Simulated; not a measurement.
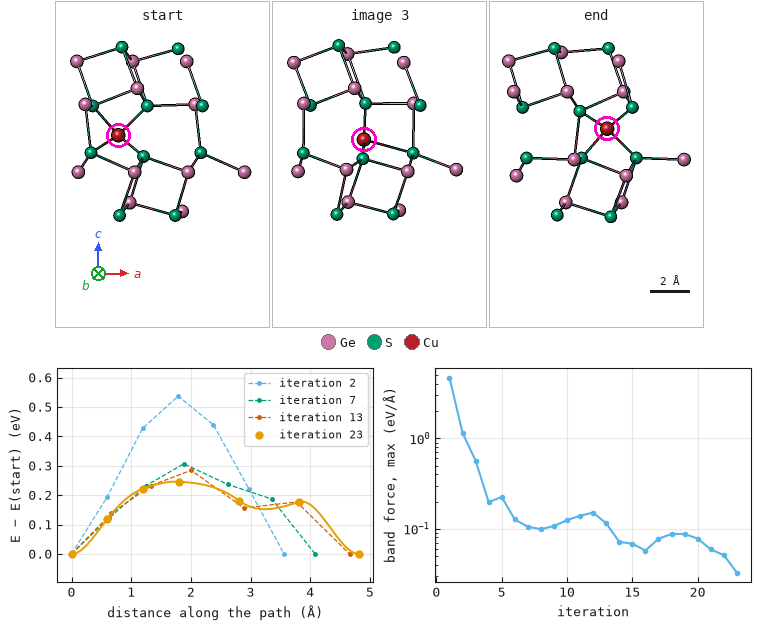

A search for the minimum-energy path of a defect cell of composition CuGe8S8 (cell charge +1) (17 atoms in the cell) by the nudged elastic band. Images are numbered from 0 (start) to 6 (end). The plot follows the band through its iterations. A ball-and-stick model of the atoms within 5.7 Å of the middle of the path, seen along the b axis. The moving atom is ringed, with any periodic copies. Bonds to atoms that aren't drawn are left out.

Computed with DFT PBE, scalar-relativistic, plane waves, PAW. Set-up: plane-wave cutoff 420 eV; k-point mesh 3 × 3 × 2; Gaussian smearing 0.02 eV; 5 movable images; climbing image.

> Judge this run.

The run is converged, with reservations. The band converged in 23 iterations. The largest component of the band force went from 4.7 to 0.033 eV/Å. The climbing image converged on the top of the path. Its curvatures weren't checked. The first iteration put the highest image at 1.991 eV. The barrier is about 0.246 eV in both directions, with image 3 at the top; the ends have the same energy.

Limits of the set-up: the periodic images lie only 5.8 Å apart, so the values are limited by the cell's size; the cell is charged, on a uniform background, and energies carry no finite-size correction.

Cost: 29 min on 4 threads of Arm Neoverse V2, with other jobs on the host, peak memory 2.3 GiB.
